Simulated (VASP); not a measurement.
# Run report: KF, optical-spectrum calculation (part 3 of 3)

The same run, continued: KF (Fm-3m, 2 atoms in the cell); Kohn-Sham DFT of a periodic cell, PBE, VASP PAW PBE potentials, recommended, no spin polarisation (VASP 6.6.1); cutoff 520 eV, 10×10×10 k-mesh, Gaussian smearing of 0.03 eV. The structure derives from an entry of the Crystallography Open Database.

Geometry of the input (Å; fractional positions):
```
-0.0000  2.6550  2.6550
2.6550  0.0000  2.6550
2.6550  2.6550  0.0000
K  -0.0000  0.0000  1.0000
F  0.5000  0.5000  0.5000
```

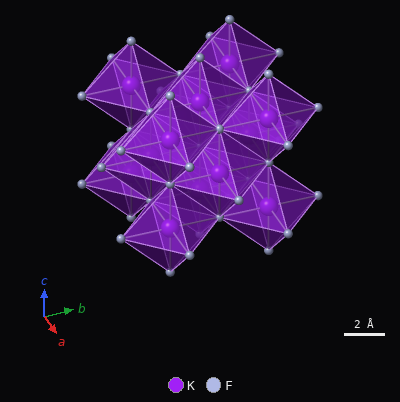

The input geometry (polyhedral view of the cell 4 times as large as that of the calculation, set on its symmetry axes, seen at an oblique angle; polyhedra are completed across the faces of the cell).

### Parts of OUTCAR, continued
```
  frequency dependent IMAGINARY DIELECTRIC FUNCTION (independent particle, no local field effects) current-current
     E(ev)      X         Y         Z        XY        YZ        ZX
  --------------------------------------------------------------------------------------------------------------
     0.00000     3.91153     3.91153     3.91153     0.00000     0.00000     0.00000
     1.13377     0.19851     0.19851     0.19851     0.00000     0.00000     0.00000
     2.26753     0.10405     0.10405     0.10405     0.00000     0.00000     0.00000
     3.40130     0.07578     0.07578     0.07578     0.00000     0.00000    -0.00000
     4.53506     0.06634     0.06634     0.06634     0.00000     0.00000    -0.00000
     5.66883     0.07424     0.07424     0.07424     0.00000     0.00000    -0.00000
     6.80259     0.29035     0.29035     0.29035     0.00000     0.00000    -0.00000
     7.93636     0.75258     0.75258     0.75258     0.00000     0.00000    -0.00000
     9.07012     1.12773     1.12773     1.12773     0.00000    -0.00000    -0.00000
    10.20389     1.77569     1.77569     1.77569     0.00000     0.00000    -0.00000
    11.33765     0.75957     0.75957     0.75957     0.00000     0.00000    -0.00000
    12.47142     0.75701     0.75701     0.75701    -0.00000     0.00000    -0.00000
    13.60518     0.96310     0.96310     0.96310     0.00000    -0.00000     0.00000
    14.73895     0.44033     0.44033     0.44033     0.00000     0.00000    -0.00000
    15.87271     0.53646     0.53646     0.53646    -0.00000     0.00000     0.00000
    17.00648     0.43864     0.43864     0.43864    -0.00000     0.00000     0.00000
    18.14024     1.55484     1.55484     1.55484    -0.00000    -0.00000     0.00000
    19.27401     2.17922     2.17922     2.17922     0.00000     0.00000    -0.00000
    20.40777     0.96779     0.96779     0.96779    -0.00000     0.00000    -0.00000
    21.54154     2.96051     2.96051     2.96051    -0.00000     0.00000    -0.00000
    22.67530     2.60516     2.60516     2.60516    -0.00000    -0.00000     0.00000
    23.80907     1.65112     1.65112     1.65112    -0.00000    -0.00000     0.00000
    24.94283     0.99654     0.99654     0.99654    -0.00000     0.00000     0.00000
    26.07660     0.93878     0.93878     0.93878     0.00000     0.00000    -0.00000
    27.21036     0.48858     0.48858     0.48858     0.00000     0.00000     0.00000
    28.34413     0.43639     0.43639     0.43639    -0.00000    -0.00000    -0.00000
    29.47789     0.29015     0.29015     0.29015    -0.00000    -0.00000    -0.00000
    30.61166     0.20278     0.20278     0.20278    -0.00000    -0.00000     0.00000
    31.74542     0.17196     0.17196     0.17196     0.00000     0.00000    -0.00000
    32.87919     0.11041     0.11041     0.11041     0.00000     0.00000    -0.00000
    34.01295     0.14112     0.14112     0.14112    -0.00000     0.00000    -0.00000
    35.14672     0.17195     0.17195     0.17195    -0.00000     0.00000    -0.00000
    36.28048     0.21149     0.21149     0.21149    -0.00000    -0.00000     0.00000
    37.41425     0.22403     0.22403     0.22403     0.00000    -0.00000     0.00000
    38.54801     0.13402     0.13402     0.13402    -0.00000     0.00000     0.00000
    39.68178     0.11694     0.11694     0.11694     0.00000    -0.00000    -0.00000
    40.81554     0.11093     0.11093     0.11093    -0.00000    -0.00000    -0.00000
    41.94931     0.10084     0.10084     0.10084    -0.00000     0.00000     0.00000
    43.08307     0.13386     0.13386     0.13386    -0.00000    -0.00000     0.00000
    44.21684     0.18269     0.18269     0.18269     0.00000    -0.00000    -0.00000
    45.35060     0.13095     0.13095     0.13095    -0.00000    -0.00000    -0.00000
    46.48437     0.08250     0.08250     0.08250    -0.00000     0.00000    -0.00000
    47.61813     0.04357     0.04357     0.04357    -0.00000    -0.00000    -0.00000
    48.75190     0.05338     0.05338     0.05338     0.00000     0.00000    -0.00000
    49.88566     0.07873     0.07873     0.07873    -0.00000    -0.00000    -0.00000
    51.01943     0.05692     0.05692     0.05692     0.00000     0.00000    -0.00000
    52.15319     0.06752     0.06752     0.06752     0.00000     0.00000     0.00000
    53.28696     0.04681     0.04681     0.04681     0.00000     0.00000    -0.00000
    54.42073     0.06155     0.06155     0.06155     0.00000     0.00000    -0.00000
    55.55449     0.07207     0.07207     0.07207    -0.00000    -0.00000    -0.00000
    56.68826     0.05436     0.05436     0.05436     0.00000     0.00000    -0.00000
    57.82202     0.06540     0.06540     0.06540     0.00000     0.00000    -0.00000
    58.95579     0.06193     0.06193     0.06193    -0.00000    -0.00000     0.00000
    60.08955     0.04573     0.04573     0.04573     0.00000     0.00000    -0.00000
    61.22332     0.04437     0.04437     0.04437    -0.00000    -0.00000     0.00000
    62.35708     0.04200     0.04200     0.04200     0.00000     0.00000     0.00000
    63.49085     0.03651     0.03651     0.03651     0.00000     0.00000     0.00000
    64.62461     0.03633     0.03633     0.03633    -0.00000    -0.00000    -0.00000
    65.75838     0.03148     0.03148     0.03148     0.00000     0.00000    -0.00000
    66.89214     0.02722     0.02722     0.02722     0.00000    -0.00000    -0.00000
    68.02591     0.01401     0.01401     0.01401    -0.00000     0.00000    -0.00000
    69.15967     0.01002     0.01002     0.01002     0.00000    -0.00000    -0.00000
    70.29344     0.00615     0.00615     0.00615     0.00000     0.00000    -0.00000
    71.42720     0.00647     0.00647     0.00647     0.00000     0.00000    -0.00000
    72.56097     0.00924     0.00924     0.00924    -0.00000    -0.00000     0.00000
    73.69473     0.01149     0.01149     0.01149    -0.00000    -0.00000    -0.00000
    74.82850     0.00956     0.00956     0.00956     0.00000     0.00000    -0.00000
    75.96226     0.00827     0.00827     0.00827     0.00000     0.00000    -0.00000
    77.09603     0.00740     0.00740     0.00740     0.00000     0.00000    -0.00000
    78.22979     0.00619     0.00619     0.00619    -0.00000     0.00000    -0.00000
    79.36356     0.00721     0.00721     0.00721    -0.00000     0.00000     0.00000
    80.49732     0.00842     0.00842     0.00842     0.00000     0.00000    -0.00000
    81.63109     0.00916     0.00916     0.00916     0.00000     0.00000     0.00000
    82.76485     0.00634     0.00634     0.00634    -0.00000    -0.00000     0.00000
    83.89862     0.00504     0.00504     0.00504    -0.00000    -0.00000    -0.00000
    85.03238     0.00602     0.00602     0.00602     0.00000     0.00000    -0.00000
    86.16615     0.00445     0.00445     0.00445    -0.00000    -0.00000    -0.00000
    87.29991     0.00288     0.00288     0.00288    -0.00000     0.00000    -0.00000
    88.43368     0.00275     0.00275     0.00275    -0.00000    -0.00000     0.00000
    89.56744     0.00185     0.00185     0.00185    -0.00000    -0.00000     0.00000
    90.70121     0.00158     0.00158     0.00158    -0.00000    -0.00000    -0.00000
    91.83497     0.00195     0.00195     0.00195     0.00000     0.00000    -0.00000
    92.96874     0.00061     0.00061     0.00061    -0.00000     0.00000    -0.00000
    94.10250     0.00011     0.00011     0.00011    -0.00000    -0.00000     0.00000
    95.23627     0.00005     0.00005     0.00005    -0.00000    -0.00000    -0.00000
    96.37003     0.00004     0.00004     0.00004    -0.00000    -0.00000    -0.00000
    97.50380     0.00003     0.00003     0.00003    -0.00000    -0.00000    -0.00000
    98.63756     0.00002     0.00002     0.00002    -0.00000    -0.00000    -0.00000
    99.77133     0.00002     0.00002     0.00002    -0.00000    -0.00000    -0.00000
   100.90509     0.00002     0.00002     0.00002    -0.00000    -0.00000    -0.00000
   102.03886     0.00002     0.00002     0.00002    -0.00000    -0.00000    -0.00000
   103.17262     0.00002     0.00002     0.00002    -0.00000    -0.00000    -0.00000
   104.30639     0.00001     0.00001     0.00001    -0.00000    -0.00000    -0.00000
   105.44015     0.00001     0.00001     0.00001    -0.00000    -0.00000    -0.00000
   106.57392     0.00001     0.00001     0.00001    -0.00000    -0.00000    -0.00000
   107.70769     0.00001     0.00001     0.00001    -0.00000    -0.00000    -0.00000
   108.84145     0.00001     0.00001     0.00001    -0.00000    -0.00000    -0.00000
   109.97522     0.00001     0.00001     0.00001    -0.00000    -0.00000    -0.00000
   111.10898     0.00001     0.00001     0.00001    -0.00000    -0.00000    -0.00000
   112.24275     0.00001     0.00001     0.00001    -0.00000    -0.00000    -0.00000

  frequency dependent      REAL DIELECTRIC FUNCTION (independent particle, no local field effects) current-current
     E(ev)        X           Y           Z          XY          YZ          ZX
  --------------------------------------------------------------------------------------------------------------
     0.00000     2.10841     2.10841     2.10841    -0.00000     0.00000     0.00000
     1.13377     2.11668     2.11668     2.11668    -0.00000     0.00000     0.00000
     2.26753     2.14292     2.14292     2.14292     0.00000     0.00000     0.00000
     3.40130     2.19218     2.19218     2.19218     0.00000     0.00000     0.00000
     4.53506     2.27767     2.27767     2.27767     0.00000     0.00000    -0.00000
     5.66883     2.44552     2.44552     2.44552     0.00000     0.00000    -0.00000
     6.80259     2.58799     2.58799     2.58799    -0.00000     0.00000    -0.00000
     7.93636     2.71338     2.71338     2.71338     0.00000     0.00000    -0.00000
     9.07012     2.52587     2.52587     2.52587    -0.00000    -0.00000     0.00000
    10.20389     2.23470     2.23470     2.23470     0.00000     0.00000     0.00000
    11.33765     2.13739     2.13739     2.13739    -0.00000    -0.00000     0.00000
    12.47142     1.61585     1.61585     1.61585    -0.00000     0.00000     0.00000
    13.60518     1.71205     1.71205     1.71205     0.00000     0.00000     0.00000
    14.73895     1.69155     1.69155     1.69155    -0.00000    -0.00000     0.00000
    15.87271     1.90475     1.90475     1.90475    -0.00000    -0.00000     0.00000
    17.00648     2.00213     2.00213     2.00213    -0.00000    -0.00000     0.00000
    18.14024     3.05619     3.05619     3.05619    -0.00000    -0.00000     0.00000
    19.27401     1.33007     1.33007     1.33007    -0.00000    -0.00000    -0.00000
    20.40777     1.64384     1.64384     1.64384    -0.00000     0.00000     0.00000
    21.54154     0.34463     0.34463     0.34463     0.00000     0.00000    -0.00000
    22.67530     0.53484     0.53484     0.53484    -0.00000     0.00000    -0.00000
    23.80907    -0.41223    -0.41223    -0.41223     0.00000     0.00000     0.00000
    24.94283    -0.10782    -0.10782    -0.10782     0.00000     0.00000    -0.00000
    26.07660    -0.40516    -0.40516    -0.40516    -0.00000    -0.00000     0.00000
    27.21036     0.05808     0.05808     0.05808     0.00000    -0.00000    -0.00000
    28.34413     0.17832     0.17832     0.17832     0.00000    -0.00000    -0.00000
    29.47789     0.24303     0.24303     0.24303     0.00000     0.00000    -0.00000
    30.61166     0.33679     0.33679     0.33679     0.00000    -0.00000     0.00000
    31.74542     0.49816     0.49816     0.49816     0.00000    -0.00000    -0.00000
    32.87919     0.50603     0.50603     0.50603     0.00000    -0.00000    -0.00000
    34.01295     0.61285     0.61285     0.61285     0.00000    -0.00000    -0.00000
    35.14672     0.63739     0.63739     0.63739     0.00000    -0.00000     0.00000
    36.28048     0.74378     0.74378     0.74378     0.00000    -0.00000    -0.00000
    37.41425     0.61979     0.61979     0.61979    -0.00000    -0.00000     0.00000
    38.54801     0.66441     0.66441     0.66441     0.00000    -0.00000     0.00000
    39.68178     0.70893     0.70893     0.70893    -0.00000    -0.00000     0.00000
    40.81554     0.72580     0.72580     0.72580    -0.00000    -0.00000     0.00000
    41.94931     0.79247     0.79247     0.79247    -0.00000    -0.00000     0.00000
    43.08307     0.76448     0.76448     0.76448     0.00000    -0.00000    -0.00000
    44.21684     0.76007     0.76007     0.76007    -0.00000    -0.00000    -0.00000
    45.35060     0.75437     0.75437     0.75437     0.00000    -0.00000    -0.00000
    46.48437     0.74876     0.74876     0.74876     0.00000     0.00000    -0.00000
    47.61813     0.76530     0.76530     0.76530     0.00000     0.00000    -0.00000
    48.75190     0.80404     0.80404     0.80404     0.00000     0.00000     0.00000
    49.88566     0.79793     0.79793     0.79793     0.00000     0.00000    -0.00000
    51.01943     0.82021     0.82021     0.82021     0.00000     0.00000     0.00000
    52.15319     0.83444     0.83444     0.83444    -0.00000    -0.00000     0.00000
    53.28696     0.84585     0.84585     0.84585     0.00000     0.00000    -0.00000
    54.42073     0.85976     0.85976     0.85976     0.00000     0.00000    -0.00000
    55.55449     0.84923     0.84923     0.84923    -0.00000    -0.00000    -0.00000
    56.68826     0.83707     0.83707     0.83707     0.00000     0.00000    -0.00000
    57.82202     0.85939     0.85939     0.85939    -0.00000    -0.00000     0.00000
    58.95579     0.84591     0.84591     0.84591    -0.00000    -0.00000     0.00000
    60.08955     0.84864     0.84864     0.84864     0.00000    -0.00000    -0.00000
    61.22332     0.84844     0.84844     0.84844     0.00000     0.00000    -0.00000
    62.35708     0.85884     0.85884     0.85884    -0.00000    -0.00000    -0.00000
    63.49085     0.85952     0.85952     0.85952     0.00000    -0.00000     0.00000
    64.62461     0.84311     0.84311     0.84311     0.00000    -0.00000    -0.00000
    65.75838     0.85560     0.85560     0.85560    -0.00000    -0.00000     0.00000
    66.89214     0.85550     0.85550     0.85550     0.00000    -0.00000    -0.00000
    68.02591     0.86934     0.86934     0.86934     0.00000    -0.00000    -0.00000
    69.15967     0.87481     0.87481     0.87481     0.00000    -0.00000    -0.00000
    70.29344     0.88841     0.88841     0.88841     0.00000    -0.00000    -0.00000
    71.42720     0.89252     0.89252     0.89252     0.00000    -0.00000    -0.00000
    72.56097     0.90102     0.90102     0.90102    -0.00000    -0.00000    -0.00000
    73.69473     0.90275     0.90275     0.90275     0.00000    -0.00000    -0.00000
    74.82850     0.90454     0.90454     0.90454     0.00000     0.00000    -0.00000
    75.96226     0.90658     0.90658     0.90658     0.00000    -0.00000     0.00000
    77.09603     0.91020     0.91020     0.91020     0.00000    -0.00000     0.00000
    78.22979     0.91276     0.91276     0.91276    -0.00000    -0.00000     0.00000
    79.36356     0.91815     0.91815     0.91815     0.00000    -0.00000    -0.00000
    80.49732     0.92286     0.92286     0.92286    -0.00000    -0.00000    -0.00000
    81.63109     0.91995     0.91995     0.91995    -0.00000    -0.00000     0.00000
    82.76485     0.92144     0.92144     0.92144     0.00000    -0.00000    -0.00000
    83.89862     0.92508     0.92508     0.92508     0.00000    -0.00000    -0.00000
    85.03238     0.92876     0.92876     0.92876     0.00000    -0.00000    -0.00000
    86.16615     0.92743     0.92743     0.92743     0.00000    -0.00000    -0.00000
    87.29991     0.93179     0.93179     0.93179     0.00000    -0.00000    -0.00000
    88.43368     0.93408     0.93408     0.93408     0.00000    -0.00000    -0.00000
    89.56744     0.93740     0.93740     0.93740     0.00000    -0.00000    -0.00000
    90.70121     0.93851     0.93851     0.93851     0.00000    -0.00000    -0.00000
    91.83497     0.94018     0.94018     0.94018     0.00000    -0.00000    -0.00000
    92.96874     0.94044     0.94044     0.94044     0.00000    -0.00000    -0.00000
    94.10250     0.94306     0.94306     0.94306     0.00000    -0.00000    -0.00000
    95.23627     0.94505     0.94505     0.94505     0.00000    -0.00000    -0.00000
    96.37003     0.94678     0.94678     0.94678     0.00000    -0.00000    -0.00000
    97.50380     0.94837     0.94837     0.94837     0.00000    -0.00000    -0.00000
    98.63756     0.94985     0.94985     0.94985     0.00000    -0.00000    -0.00000
    99.77133     0.95125     0.95125     0.95125     0.00000    -0.00000    -0.00000
   100.90509     0.95256     0.95256     0.95256     0.00000    -0.00000    -0.00000
   102.03886     0.95382     0.95382     0.95382     0.00000    -0.00000    -0.00000
   103.17262     0.95501     0.95501     0.95501     0.00000    -0.00000    -0.00000
   104.30639     0.95615     0.95615     0.95615     0.00000    -0.00000    -0.00000
   105.44015     0.95724     0.95724     0.95724     0.00000    -0.00000    -0.00000
   106.57392     0.95829     0.95829     0.95829     0.00000    -0.00000    -0.00000
   107.70769     0.95929     0.95929     0.95929     0.00000    -0.00000    -0.00000
   108.84145     0.96025     0.96025     0.96025     0.00000    -0.00000    -0.00000
   109.97522     0.96118     0.96118     0.96118     0.00000    -0.00000    -0.00000
   111.10898     0.96207     0.96207     0.96207     0.00000    -0.00000    -0.00000
   112.24275     0.96293     0.96293     0.96293     0.00000    -0.00000    -0.00000
```

### CONTCAR
```
KF
   1.00000000000000
     0.0000000000000000    2.6549699318000002    2.6549699318000002
     2.6549699318000002    0.0000000000000000    2.6549699318000002
     2.6549699318000002    2.6549699318000002    0.0000000000000000
  K               F
     1     1
Direct
     0.0000000000000000    0.0000000000000000    0.0000000000000000
     0.5000000000000000    0.5000000000000000    0.5000000000000000

  0.00000000E+00  0.00000000E+00  0.00000000E+00
  0.00000000E+00  0.00000000E+00  0.00000000E+00
```

### Key numbers

- outcome: converged
- space group (tolerance 0.01 Å): Fm-3m (225)
- electrons treated: 16
- free energy: −8.2813 eV
- Fermi energy of the self-consistent step: −2.588 eV
- gap on the k-point mesh: 6.27 eV
- pressure: 2.15 GPa
- largest force (length of the vector): under 0.001 eV/Å
- hardware: 1 thread of Intel Xeon (Granite Rapids), 96 GiB of memory available, shared host
- wall time: 100 s
- peak memory: 0.23 GiB
